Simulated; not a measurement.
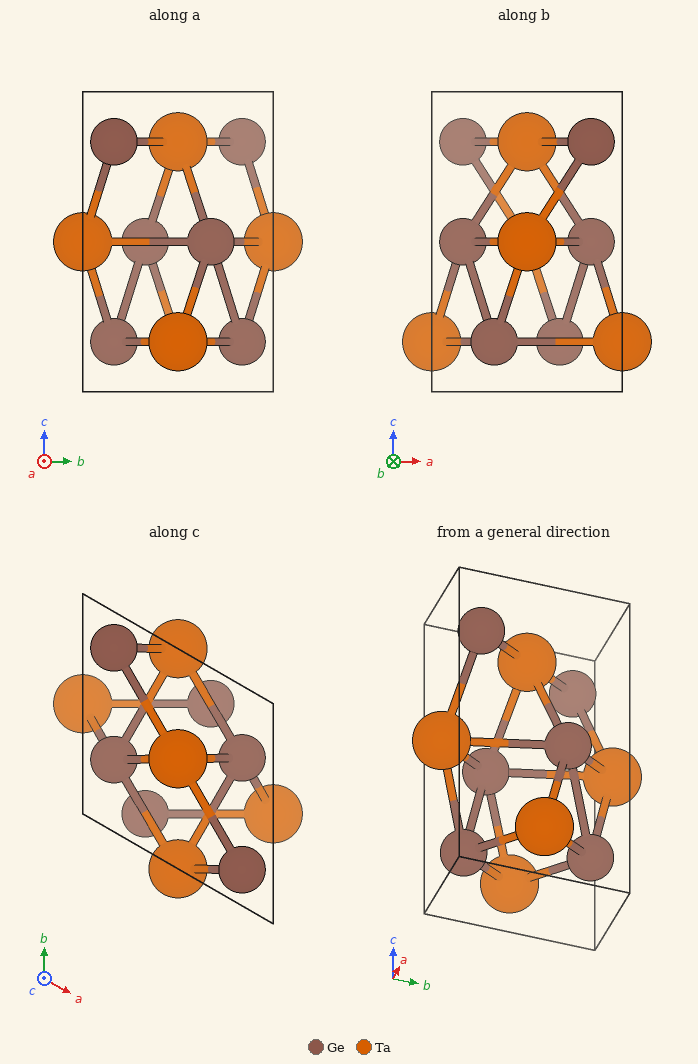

The image is a ball-and-stick drawing of a crystal, viewed along the a axis, along the b axis, along the c axis and from a general direction. One conventional unit cell is framed, with atoms on its boundary repeated.

The lattice constants are a = 4.925 Å, b = 4.925 Å, c = 6.712 Å, α = 90.00°, β = 90.00°, γ = 120.00°.

Pairs joined by sticks: Ge–Ge up to 2.78 Å, Ge–Ta up to 3.35 Å (cut-off distances).

Q: What is the chemical formula?

A: TaGe₂. The cell holds 3 Ta, 6 Ge, counting shared atoms by their share.

Q: Give the space group.

A: P6_222 (No. 180), with Ge on 6j and Ta on 3d.

The structure is a structure as deposited in the Crystallography Open Database, scaled to 99.2 % of the listed volume; no relaxation was done. The program was used for an electronic-structure calculation on it.

The run behind this (9 atoms in its input) took 4.8 min on one thread (processor not recorded). The program was a development build.
